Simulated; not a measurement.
**WN2: a line through an energy map**

Aim: follow the energy of WN₂ (R-3m, No. 166; 3 atoms in the cell) along one coordinate, volume per atom, with the other held at c/a of the conventional cell = 3.944.

Program: an electronic-structure code. Level of theory: DFT PBE+D3(BJ), scalar-relativistic, plane waves, PAW. These are calculated values, not measurements.

41 further runs of the same task are left out: 41 set aside as unsound or not needed.

**1. The system as given**

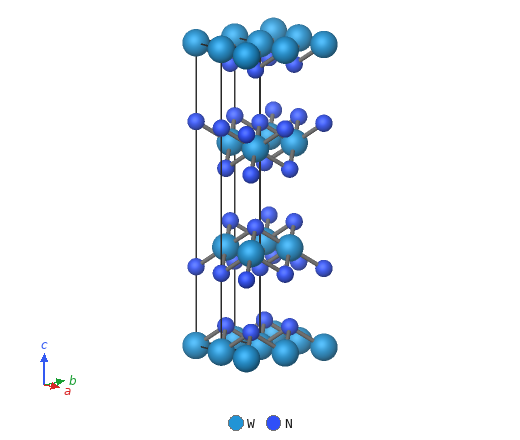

The starting structure, seen slightly off an axis (tungsten blue, nitrogen blue). 2×2×1 cells are drawn. Atoms on the faces are drawn again on the opposite ones. The cell drawn here is the conventional one.

Structure file:

```
W N
1.0
     1.50294    0.86772    4.74100
    -1.50294    0.86772    4.74100
     0.00000   -1.73545    4.74100
W N
1 2
Cartesian
  0.0000 0.0000 0.0000
  0.0000 0.0000 3.7004
  0.0000 0.0000 10.5226
```

This cell was relaxed beforehand with the same method: volume 12.37 Å³/atom, gap on the mesh 0.11 eV.

**2. Plan of the line**

The energy is mapped over volume and the cell's shape.

- volume per atom: 9 values from 10.882 to 13.850 Å³
- c/a of the conventional cell: 9 values from 3.944 to 5.676

Nothing else is relaxed (fractional coordinates fixed). Energies count from the relaxed crystal. Points are written as (first, second).

**3. The run at (10.882 Å³, 3.944)**

The input, input.yaml:

```yaml
crystal:
  lattice:
    - [1.5303234059, 0.8835326303, 4.0241384282]
    - [-1.5303234059, 0.8835326303, 4.0241384282]
    - [0.0, -1.7670652607, 4.0241384282]
  atoms:
    - { symbol: W, position: [0.0, 0.0, 0.0] }
    - { symbol: "N", position: [0.2601709839, 0.2601709839, 0.2601709839] }
    - { symbol: "N", position: [0.7398290161, 0.7398290161, 0.7398290161] }
basis:
  ecutwfc: 520.0
kpoints:
  mp_grid: { grid: [15, 15, 15] }
hamiltonian:
  xc: pbe
  dispersion: d3bj
scf:
  occupations: { method: gaussian, width: 0.03 }
output:
  forces: true
  stress: true
  eigenvalues: true
```

Launch:

```console
$ dft run input.yaml --threads 1 --pin off --max-ram 2048MiB --backend cpu --events-out ev --progress --plain --runs-dir out
```

Standard output, shortened:

```text
Warning: RAYON_NUM_THREADS=1 ignored (pool sized by the plan → 1); use --threads N
[...]
Pseudopotentials: kind: paw
Pseudopotential: W, paw, valence charge 14, recommended cutoff 420 eV (normal), W.paw
Pseudopotential: N, paw, valence charge 5, recommended cutoff 420 eV (normal), N.paw
Functional definition: PBE
[...]
Crystal: 3 atoms, lattice volume = 32.646 Å³
Basis set: ecut = 520 eV, 867 PW (Γ), FFT grids on a1−a3, a2−a3, a3, exchange–correlation on 48×48×72 points (8 copies of the dense FFT grid, shifted against one another)
Bands: 16, of which v1, the nominal top of the filled ones, is band 12 counted from 1 (11 counted from 0)
Symmetry: 12 space group operations
Space group: R-3m (ITA 166), of the structure as read, at distance tolerance 3.2e-5 Å
k-points: 344 of 3375
[...]
SCF iter   1: F=—  HF=-11152.678744 eV  |F-HF|=—  |Δ(HF+E_count)|=         —  Δρ=1.68e-2  dr2=8.29e-2  ethr=1.77e-3  ⟨swp⟩=6.0  Hψ=30593  notcnv=0
[...]
SCF iter   6: F=-11152.663564 eV  HF=-11152.663564 eV  |F-HF|=6.96e-8  |Δ(HF+E_count)|=   1.15e-6  Δρ=2.47e-5  dr2=7.89e-8  ethr=4.17e-10  ⟨swp⟩=5.2  Hψ=31749  notcnv=0
[...]
SCF converged after 6 iterations
Free energy (F): -11152.663564 eV
[...]
E sigma→0 (E₀):  -11152.663389 eV
Entropy (-TS):   -0.000349 eV (-0.116 meV/atom)
Fermi energy:    14.091024 eV
[...]
--- Forces (eV/Å), atoms counted from 1 ---
  atom   1  W     -0.00000000    -0.00000000    -0.00000000
  atom   2  N     -0.00000000     0.00000000    -2.65126205
  atom   3  N      0.00000000    -0.00000000     2.65126205
[...]
--- Stress (GPa, compression-positive) ---
       18.069891       0.000000      -0.000000
        0.000000      18.069891      -0.000000
       -0.000000      -0.000000      31.282733
  P = ⅓ Tr σ = 22.4742 GPa (224.742 kbar)
--- Band table (eV; the first three rows and the last of 344) ---
  k-point 0: bands = ["-61.2241", "-25.4400", "-25.3097", "-25.3097", "-3.2826", "1.7853", "6.8952", "6.8952", "6.9735", "13.6754", "13.6754", "13.9903", "14.0058", "14.0058", "18.5429", "22.7403"]
[...]
```

Wall time 3.7 s (1 thread of AMD EPYC 9R45 (Zen 5), shared host); peak memory 0.51 GiB.

Energy on the map's scale: 166 meV/atom.

**4. Variant: ecutwfc 600 eV, mp_grid.shift [0.5, 0.5, 0.5], scf.algorithm direct_min**

input.yaml: that of step 3 with these lines changed.

```diff
@@ -10,5 +10,5 @@
 basis:
-  ecutwfc: 520.0
+  ecutwfc: "600 eV"
 kpoints:
-  mp_grid: { grid: [15, 15, 15] }
+  mp_grid: { grid: [15, 15, 15], shift: [0.5, 0.5, 0.5] }
 hamiltonian:
@@ -18,5 +18,6 @@
   occupations: { method: gaussian, width: 0.03 }
+  algorithm: direct_min
 output:
   forces: true
+  eigenvalues: true
   stress: true
-  eigenvalues: true
```

Launch:

```console
$ dft run input.yaml --threads 1 --pin off --max-ram 2048MiB --backend cpu --events-out ev --progress --plain --runs-dir out
```

Standard output, shortened:

```text
Warning: RAYON_NUM_THREADS=1 ignored (pool sized by the plan → 1); use --threads N
[...]
Pseudopotentials: kind: paw
Pseudopotential: W, paw, valence charge 14, recommended cutoff 420 eV (normal), W.paw
Pseudopotential: N, paw, valence charge 5, recommended cutoff 420 eV (normal), N.paw
Functional definition: PBE
[...]
Crystal: 3 atoms, lattice volume = 32.646 Å³
Basis set: ecut = 600 eV, 1085 PW (Γ), FFT grids on a1−a3, a2−a3, a3, exchange–correlation on 50×50×72 points (8 copies of the dense FFT grid, shifted against one another)
Bands: 16, of which v1, the nominal top of the filled ones, is band 12 counted from 1 (11 counted from 0)
Symmetry: 12 space group operations
Space group: R-3m (ITA 166), of the structure as read, at distance tolerance 3.2e-5 Å
k-points: 344 of 3375
[...]
SCF converged after 6 iterations
Stability not checked: this state was not tested for a lower state beside it, because a direct minimisation reached the state, and no test of it is asked (direct_minimisation; see scf.lower_state_search)
Free energy (F): -11152.664344 eV
[...]
E sigma→0 (E₀):  -11152.664177 eV
Entropy (-TS):   -0.000334 eV (-0.111 meV/atom)
Fermi energy:    14.090370 eV
[...]
--- Forces (eV/Å), atoms counted from 1 ---
  atom   1  W     -0.00000000     0.00000000     0.00000000
  atom   2  N     -0.00000000     0.00000000    -2.65103621
  atom   3  N      0.00000000    -0.00000000     2.65103621
[...]
--- Stress (GPa, compression-positive) ---
       18.067487       0.000000      -0.000000
        0.000000      18.067487      -0.000000
       -0.000000      -0.000000      31.278696
  P = ⅓ Tr σ = 22.4712 GPa (224.712 kbar)
--- Band table (eV; the first three rows and the last of 344) ---
  k-point 0: bands = ["-61.2245", "-25.4404", "-25.3100", "-25.3100", "-3.2786", "1.7727", "6.8962", "6.8962", "6.9961", "13.6690", "13.6690", "13.9713", "14.0100", "14.0100", "18.5210", "22.7544"]
[...]
```

Wall time 17 s (1 thread of AMD EPYC 9R45 (Zen 5), shared host); peak memory 0.85 GiB.

```tsv
run	ending	energy change	pressure (GPa)	gap (eV)	force (eV/Å)	cycles	time
step 3	converged	0	22.5	0.00	2.65	6	3.7 s
variant	converged	-0.3 meV/atom	22.5	0.00	2.65	6	17 s
```

Changing the cutoff, k-point mesh and solver leaves the energy as it was (-0.3 meV/atom). Cost: 17 s against 3.7 s.

**5. Point (11.253 Å³, 3.944)**

input.yaml: that of step 3 with these lines changed.

```diff
@@ -2,5 +2,5 @@
   lattice:
-    - [1.5303234059, 0.8835326303, 4.0241384282]
-    - [-1.5303234059, 0.8835326303, 4.0241384282]
-    - [0.0, -1.7670652607, 4.0241384282]
+    - [1.5475205321, 0.8934613958, 4.0693599912]
+    - [-1.5475205321, 0.8934613958, 4.0693599912]
+    - [0.0, -1.7869227916, 4.0693599912]
   atoms:
```

Launch:

```console
$ dft run input.yaml --threads 1 --pin off --max-ram 2048MiB --backend cpu --events-out ev --progress --plain --runs-dir out
```

Standard output, shortened:

```text
[...]
SCF converged after 7 iterations
Free energy (F): -11152.777590 eV
[...]
E sigma→0 (E₀):  -11152.777408 eV
Entropy (-TS):   -0.000365 eV (-0.122 meV/atom)
Fermi energy:    13.465604 eV
[...]
--- Forces (eV/Å), atoms counted from 1 ---
  atom   1  W     -0.00000000     0.00000000     0.00000000
  atom   2  N      0.00000000    -0.00000000    -1.94778775
  atom   3  N      0.00000000     0.00000000     1.94778775
[...]
--- Stress (GPa, compression-positive) ---
        4.574459       0.000000       0.000000
        0.000000       4.574459      -0.000000
        0.000000      -0.000000      22.914738
  P = ⅓ Tr σ = 10.6879 GPa (106.879 kbar)
--- Band table (eV; the first three rows and the last of 344) ---
  k-point 0: bands = ["-61.9053", "-26.0950", "-25.9744", "-25.9744", "-3.6478", "1.1691", "6.5111", "6.5111", "6.6123", "13.0543", "13.0543", "13.3686", "13.3686", "13.4111", "17.6622", "21.8070"]
[...]
```

Run time: 4 s. Hardware: 1 thread of AMD EPYC 9R45 (Zen 5), shared host; peak memory 0.51 GiB.

On the map this point reads 128 meV/atom.

**6. Grid point (11.624 Å³, 3.944)**

input.yaml: that of step 5 with these lines changed.

```diff
@@ -2,5 +2,5 @@
   lattice:
-    - [1.5475205321, 0.8934613958, 4.0693599912]
-    - [-1.5475205321, 0.8934613958, 4.0693599912]
-    - [0.0, -1.7869227916, 4.0693599912]
+    - [1.5643437113, 0.9031742628, 4.1135982232]
+    - [-1.5643437113, 0.9031742628, 4.1135982232]
+    - [0.0, -1.8063485256, 4.1135982232]
   atoms:
```

Launch:

```console
$ dft run input.yaml --threads 1 --pin off --max-ram 2048MiB --backend cpu --events-out ev --progress --plain --runs-dir out
```

Standard output, shortened:

```text
[...]
SCF converged after 7 iterations
Free energy (F): -11152.816315 eV
[...]
E sigma→0 (E₀):  -11152.816134 eV
Entropy (-TS):   -0.000361 eV (-0.120 meV/atom)
Fermi energy:    12.878560 eV
[...]
--- Forces (eV/Å), atoms counted from 1 ---
  atom   1  W      0.00000000     0.00000000    -0.00000000
  atom   2  N     -0.00000000     0.00000000    -1.32184671
  atom   3  N      0.00000000    -0.00000000     1.32184671
[...]
--- Stress (GPa, compression-positive) ---
       -6.769010       0.000000      -0.000000
        0.000000      -6.769010       0.000000
       -0.000000       0.000000      15.764577
  P = ⅓ Tr σ = 0.7422 GPa (7.422 kbar)
--- Band table (eV; the first three rows and the last of 344) ---
  k-point 0: bands = ["-62.5476", "-26.7140", "-26.6011", "-26.6011", "-3.9879", "0.5943", "6.1496", "6.1496", "6.2707", "12.4706", "12.4706", "12.7682", "12.7682", "12.8642", "16.8353", "20.9247"]
[...]
```

It took 3.9 s on 1 thread of AMD EPYC 9R45 (Zen 5), shared host; peak memory 0.52 GiB.

Energy on the map's scale: 115 meV/atom.

**7. Grid point (11.995 Å³, 3.944)**

input.yaml: that of step 6 with these lines changed.

```diff
@@ -2,5 +2,5 @@
   lattice:
-    - [1.5643437113, 0.9031742628, 4.1135982232]
-    - [-1.5643437113, 0.9031742628, 4.1135982232]
-    - [0.0, -1.8063485256, 4.1135982232]
+    - [1.580812632, 0.9126825986, 4.1569048972]
+    - [-1.580812632, 0.9126825986, 4.1569048972]
+    - [0.0, -1.8253651973, 4.1569048972]
   atoms:
```

Launch:

```console
$ dft run input.yaml --threads 1 --pin off --max-ram 2048MiB --backend cpu --events-out ev --progress --plain --runs-dir out
```

Standard output, shortened:

```text
[...]
SCF converged after 7 iterations
Free energy (F): -11152.791508 eV
[...]
E sigma→0 (E₀):  -11152.791309 eV
Entropy (-TS):   -0.000398 eV (-0.133 meV/atom)
Fermi energy:    12.325536 eV
[...]
--- Forces (eV/Å), atoms counted from 1 ---
  atom   1  W      0.00000000     0.00000000     0.00000000
  atom   2  N      0.00000000     0.00000000    -0.76456663
  atom   3  N     -0.00000000    -0.00000000     0.76456663
[...]
--- Stress (GPa, compression-positive) ---
      -16.289690       0.000000       0.000000
        0.000000     -16.289690      -0.000000
        0.000000      -0.000000       9.644114
  P = ⅓ Tr σ = -7.6451 GPa (-76.451 kbar)
--- Band table (eV; the first three rows and the last of 344) ---
  k-point 0: bands = ["-63.1533", "-27.2988", "-27.1924", "-27.1924", "-4.3058", "0.0564", "5.8087", "5.8087", "5.9470", "11.9207", "11.9207", "12.2019", "12.2019", "12.3466", "16.0578", "20.0892"]
[...]
```

Run time: 4 s. Hardware: 1 thread of AMD EPYC 9R45 (Zen 5), shared host; peak memory 0.53 GiB.

That is 123 meV/atom from the zero.

**8. The run at (12.366 Å³, 3.944)**

input.yaml: that of step 7 with these lines changed.

```diff
@@ -2,5 +2,5 @@
   lattice:
-    - [1.580812632, 0.9126825986, 4.1569048972]
-    - [-1.580812632, 0.9126825986, 4.1569048972]
-    - [0.0, -1.8253651973, 4.1569048972]
+    - [1.5969377353, 0.9219924313, 4.1993074687]
+    - [-1.5969377353, 0.9219924313, 4.1993074687]
+    - [0.0, -1.8439848627, 4.1993074687]
   atoms:
```

Launch:

```console
$ dft run input.yaml --threads 1 --pin off --max-ram 2048MiB --backend cpu --events-out ev --progress --plain --runs-dir out
```

Standard output, shortened:

```text
Warning: RAYON_NUM_THREADS=1 ignored (pool sized by the plan → 1); use --threads N
[...]
Pseudopotentials: kind: paw
Pseudopotential: W, paw, valence charge 14, recommended cutoff 420 eV (normal), W.paw
Pseudopotential: N, paw, valence charge 5, recommended cutoff 420 eV (normal), N.paw
Functional definition: PBE
[...]
Crystal: 3 atoms, lattice volume = 37.097 Å³
Basis set: ecut = 520 eV, 987 PW (Γ), FFT grids on a1−a3, a2−a3, a3, exchange–correlation on 48×48×72 points (8 copies of the dense FFT grid, shifted against one another)
Bands: 16, of which v1, the nominal top of the filled ones, is band 12 counted from 1 (11 counted from 0)
Symmetry: 12 space group operations
Space group: R-3m (ITA 166), of the structure as read, at distance tolerance 3.3e-5 Å
k-points: 344 of 3375
[...]
SCF iter   1: F=—  HF=-11152.732999 eV  |F-HF|=—  |Δ(HF+E_count)|=         —  Δρ=1.75e-2  dr2=1.29e-1  ethr=1.77e-3  ⟨swp⟩=6.0  Hψ=29939  notcnv=0
[...]
SCF iter   7: F=-11152.713201 eV  HF=-11152.713201 eV  |F-HF|=6.18e-9  |Δ(HF+E_count)|=   1.20e-7  Δρ=5.40e-6  dr2=1.17e-8  ethr=4.17e-10  ⟨swp⟩=5.3  Hψ=20568  notcnv=0
[...]
SCF converged after 7 iterations
Free energy (F): -11152.713201 eV
[...]
E sigma→0 (E₀):  -11152.712979 eV
Entropy (-TS):   -0.000443 eV (-0.148 meV/atom)
Fermi energy:    11.802378 eV
[...]
--- Forces (eV/Å), atoms counted from 1 ---
  atom   1  W     -0.00000000     0.00000000    -0.00000000
  atom   2  N     -0.00000000     0.00000000    -0.26849619
  atom   3  N      0.00000000    -0.00000000     0.26849619
[...]
--- Stress (GPa, compression-positive) ---
      -24.264809       0.000000      -0.000000
        0.000000     -24.264809      -0.000000
       -0.000000      -0.000000       4.407854
  P = ⅓ Tr σ = -14.7073 GPa (-147.073 kbar)
--- Band table (eV; the first three rows and the last of 344) ---
  k-point 0: bands = ["-63.7241", "-27.8509", "-27.7501", "-27.7501", "-4.6039", "-0.4483", "5.4868", "5.4868", "5.6399", "11.4017", "11.4017", "11.6677", "11.6677", "11.8558", "15.3260", "19.2973"]
[...]
```

Wall time 5.1 s (1 thread of AMD EPYC 9R45 (Zen 5), shared host); peak memory 0.53 GiB.

Energy on the map's scale: 150 meV/atom.

(Continued in part 2 of 2.)
